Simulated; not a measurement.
System: CdTe, space group P6_3mc (No. 186).

Starting cell:
```cif
data_structure
_symmetry_space_group_name_H-M 'P 1'
_symmetry_Int_Tables_number 1
_cell_length_a 4.6755
_cell_length_b 4.6755
_cell_length_c 7.6680
_cell_angle_alpha 90.000
_cell_angle_beta 90.000
_cell_angle_gamma 120.000
_cell_volume 145.17
loop_
_atom_site_label
_atom_site_type_symbol
_atom_site_fract_x
_atom_site_fract_y
_atom_site_fract_z
_atom_site_occupancy
Cd1 Cd 0.33333 0.66667 0.00025 1
Cd2 Cd 0.66667 0.33333 0.50025 1
Te1 Te 0.33333 0.66667 0.37475 1
Te2 Te 0.66667 0.33333 0.87475 1
```

One of the inputs:
```
crystal:
  lattice:
    - [4.6332671542, 0.0, 0.0]
    - [-2.3166335771, 4.012527058, 0.0]
    - [0.0, 0.0, 7.60243218]
  atoms:
    - { symbol: Cd, position: [0.33333333, 0.66666667, 0.00036456] }
    - { symbol: Cd, position: [0.66666667, 0.33333333, 0.50036456] }
    - { symbol: Te, position: [0.33333333, 0.66666667, 0.37463544] }
    - { symbol: Te, position: [0.66666667, 0.33333333, 0.87463544] }
basis:
  ecutwfc: 420
kpoints:
  mp_grid: { grid: [9, 9, 4] }
hamiltonian:
  xc: pbe
scf:
  occupations: { method: gaussian, width: 0.02 }
output:
  forces: true
  stress: true
  eigenvalues: true
relax:
  adjacent_minimum: "off"
  f_tol: 0.005
  max_steps: 80
  cell: { stress_tol: 0.05 }
```

Launched with:
```bash
dft run input.yaml --threads 1 --pin off --max-ram 2560MiB --backend cpu --events-out ev --progress --plain --runs-dir out
```

Calculation: third-order Birch-Murnaghan fit to density functional energies at scaled volumes of the given relaxed cell, shape and atoms relaxed at each volume (as far as symmetry leaves them free); energies count from the fitted minimum; plane waves with PAW datasets, Γ-centred k mesh. Level: PBE, no spin polarisation.

```
       setting     value
   wave cutoff    420 eV
        k mesh     9×9×4
   occupations  Gaussian
smearing width   0.02 eV
```

Describe the result: the energy above the minimum against volume. The volume takes the values 31.937, 33.026, 34.115, 35.204, 36.292, 37.381, 38.470, 39.922 Å³/atom.

A third-order Birch–Murnaghan fit gives V0 = 36.27 Å³/atom, B0 = 34.9 GPa and B′ = 4.7. The energy above the minimum is 71.9 meV/atom at volume 31.937 Å³/atom and 33.3 meV/atom at 39.922 Å³/atom; the lowest computed point is at volume 36.292 Å³/atom (0.0 meV/atom), and no other minimum shows.

```
volume (Å³/atom)  energy above the minimum (meV/atom)
          31.937                                 71.9
          33.026                                 37.8
          34.115                                 15.7
          35.204                                  3.6
          36.292                                  0.0
          37.381                                  3.5
          38.470                                 13.0
          39.922                                 33.3
```

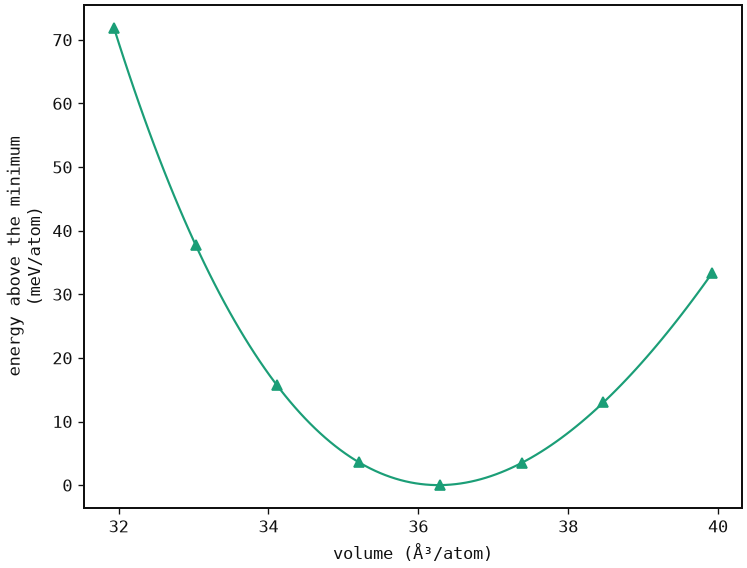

Note: a crossing between the sampled k points may be missed; odd k mesh can miss points on the zone edge.

Run times: 7 of the runs behind this (PBE fixed-volume relaxation; inputs of 4 atoms) took 31 to 48 s of wall time each (median 36 s), on one thread of AMD EPYC 7R32 (Zen 2). The hosts were shared, so the times are rough. The program was a development build.
